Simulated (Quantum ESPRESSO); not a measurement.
## Rh: 7 runs along one coordinate

System: Rh (Fm-3m, 1 atom in the cell).
Method: Kohn-Sham DFT of a periodic cell, LDA, GBRV 1.5 LDA, no spin polarisation (Quantum ESPRESSO 7.5).

The 7 runs differ only in the geometry, by an even scaling of the cell at fixed fractional positions. The structure derives from an entry of the Crystallography Open Database.

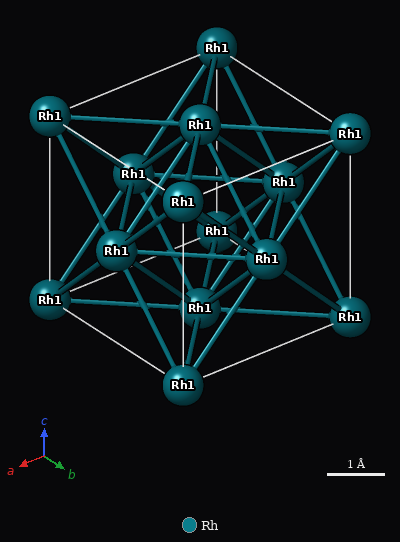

Figure 1. The structure of run 4 (ball-and-stick view of the cell 4 times as large as that of the calculation, set on its symmetry axes, seen at an oblique angle; atoms are numbered from 1 in the order of the input). An atom can appear more than once, as a periodic image.

**Input of run 4**
```
&CONTROL
  calculation = 'scf'
  prefix = 'pwscf'
  outdir = './tmp'
  pseudo_dir = './pseudo'
  tprnfor = .true.
  tstress = .true.
  disk_io = 'nowf'
/
&SYSTEM
  ibrav = 0
  nat = 1
  ntyp = 1
  ecutwfc = 45
  ecutrho = 360
  nbnd = 13
  occupations = 'smearing'
  smearing = 'fd'
  degauss = 0.00367493
/
&ELECTRONS
  conv_thr = 2d-10
  electron_maxstep = 120
  mixing_beta = 0.5
/
ATOMIC_SPECIES
Rh   102.9055 rh_lda_v1.4.uspp.F.UPF
CELL_PARAMETERS angstrom
   0.0000000000    1.8978500000    1.8978500000
   1.8978500000    0.0000000000    1.8978500000
   1.8978500000    1.8978500000    0.0000000000
ATOMIC_POSITIONS crystal
Rh     0.0000000000    0.0000000000    0.0000000000
K_POINTS automatic
12 12 12 0 0 0
```

Command:
```bash
OMP_NUM_THREADS=1 mpirun -n 2 pw.x -nk 2 -in pw.in > pw.out
```

Lattice vectors (Å) and fractional positions of run 4:
```
   0.000000    1.897850    1.897850
   1.897850    0.000000    1.897850
   1.897850    1.897850    0.000000
Rh  0.000000  0.000000  0.000000
```

Run 2 differs from it as follows:
```diff
-   0.0000000000    1.8978500000    1.8978500000
-   1.8978500000    0.0000000000    1.8978500000
-   1.8978500000    1.8978500000    0.0000000000
+   0.0000000000    1.8722002341    1.8722002341
+   1.8722002341    0.0000000000    1.8722002341
+   1.8722002341    1.8722002341    0.0000000000
```

**Results, with one run withheld**

```csv
run,volume per atom (Å³),"free energy per atom, from the lowest run given (meV)",pressure (GPa)
1,12.851,12.64,10.93
2,13.125,?,?
3,13.398,0.00,−3.15
4,13.671,10.31,−8.97
5,13.945,29.99,−14.10
6,14.218,57.89,−18.61
7,14.492,92.97,−22.56
```

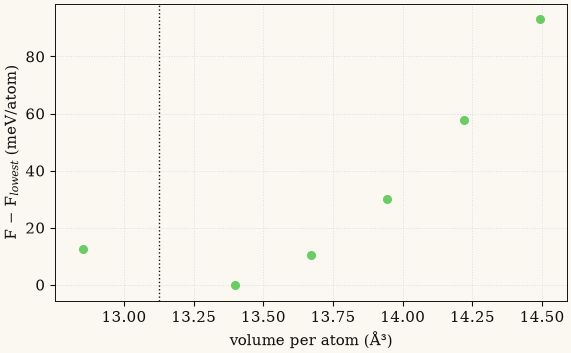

Figure 2. Free energy per atom of the runs given; the dotted line marks run 2.

What should run 2 give?

A cubic polynomial in V^(−2/3) (the Birch–Murnaghan form), fitted to the 6 runs given, misses them by at most 0.04 meV per atom. With x = V^(−2/3) − 0.17428 Å⁻², it reads F = 14.729 − 7640.9 x + 8.9729e+05 x² + 3.3349e+06 x³ (meV per atom). At run 2 it gives 0.26 meV per atom, and the run itself gives 0.33. The slope of the fit gives a pressure −dF/dV of 3.54 GPa there, and the run prints 3.45 GPa. The two needn't agree exactly: the fit is approximate, and the printed stress carries an error of its own. The fit has its minimum at 13.267 Å³ per atom, where V d²F/dV² gives 321 GPa: the bulk modulus at this level, since symmetry fixes the shape and the positions.

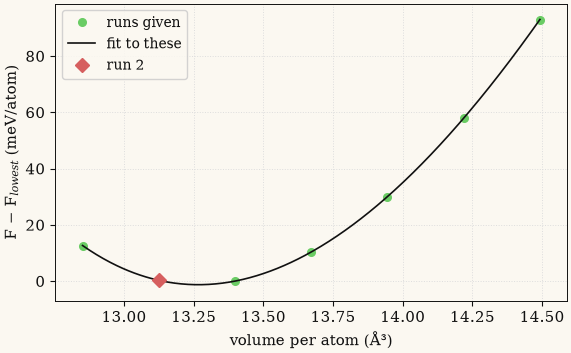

Figure 3. The fit and the withheld run.

**Some lines of the output (run 2)**
```
[...]
     unit-cell volume          =      88.5694 (a.u.)^3
     number of k points=    72  Fermi-Dirac smearing, width (Ry)=  0.0037
     total energy              =    -171.19479599 Ry
     total energy              =    -171.33935970 Ry
     total energy              =    -171.34533804 Ry
     total energy              =    -171.34538684 Ry
     total energy              =    -171.34538760 Ry
     total energy              =    -171.34538762 Ry
     the Fermi energy is    22.4177 ev
!    total energy              =    -171.34538762 Ry
     The total energy is F=E-TS. E is the sum of the following terms:
     Computing stress (Cartesian axis) and pressure
          total   stress  (Ry/bohr**3)                   (kbar)     P=       34.50
```

Notes on the run: negative rho.

Cost: 7 timed runs behind this (LDA single point) needed 3.6 to 3.9 s of wall time each (median 3.7 s), on 2 MPI ranks of Arm Neoverse V2. The hosts were shared with other jobs, which can slow a run.
